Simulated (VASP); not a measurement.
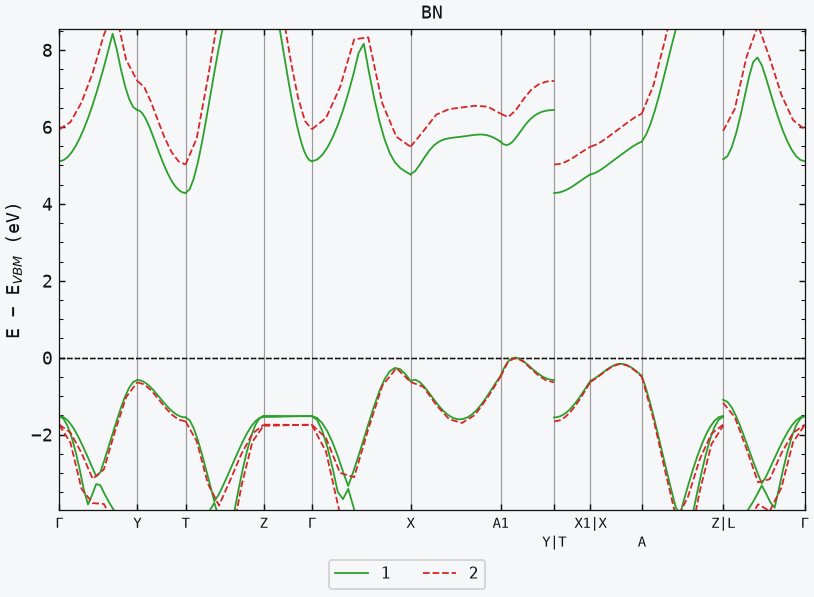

Band structures of BN, space group Fmm2 (No. 42), 2 atoms in the primitive cell (a = 4.11 Å, b = 2.50 Å, c = 3.71 Å, α = 80.29°, β = 36.85°, γ = 62.86°), by two methods on the same cell. Each is counted from its own valence-band top.

Question: Which curve is which? The methods: HSE06, r2SCAN.

Answer: 1 is r2SCAN; 2 is HSE06. r2SCAN gives a gap of 4.28 eV along the path and HSE06 gives a gap of 5.02 eV along the path.

Settings. r2SCAN: VASP PAW PBE potentials, release 64 (N, B), no spin polarisation, no spin-orbit coupling, 12×12×12 k mesh, 520 eV cutoff, Gaussian smearing of 0.02 eV (VASP 6.6.1). HSE06: VASP PAW PBE potentials, release 64 (N, B), no spin polarisation, no spin-orbit coupling, 8×8×8 k mesh, 520 eV cutoff, Gaussian smearing of 0.02 eV (VASP).

In reduced coordinates of the cell that was run, Y is (−0.5, −0.5, 0), T is (−1, −0.5, −0.5), Z is (−0.5, 0, −0.5), X is (0, −0.366, −0.366), A1 is (−0.5, −0.699, −0.199), X1 is (−1, −0.634, −0.634), A is (−0.5, −0.301, −0.801) and L is (−0.5, −0.5, −0.5). The PAW data sets were made with another functional. The usual form of BN is layered hexagonal. The cell was derived from a database entry in an earlier step, so it needn't be the measured one. LDA, GGA and most meta-GGA functionals understate gaps.

Wall time of the runs with 2 atoms in the input: r2SCAN band structure, 11 min on one MPI rank of AMD EPYC 7571; HSE06 band structure, 52 min on one MPI rank of Intel Xeon 6975P-C (Granite Rapids). Launch command: `mpirun -np 1 vasp_std > vasp.out`. This isn't a like-for-like benchmark. The hosts were shared with other jobs, which can slow a run.
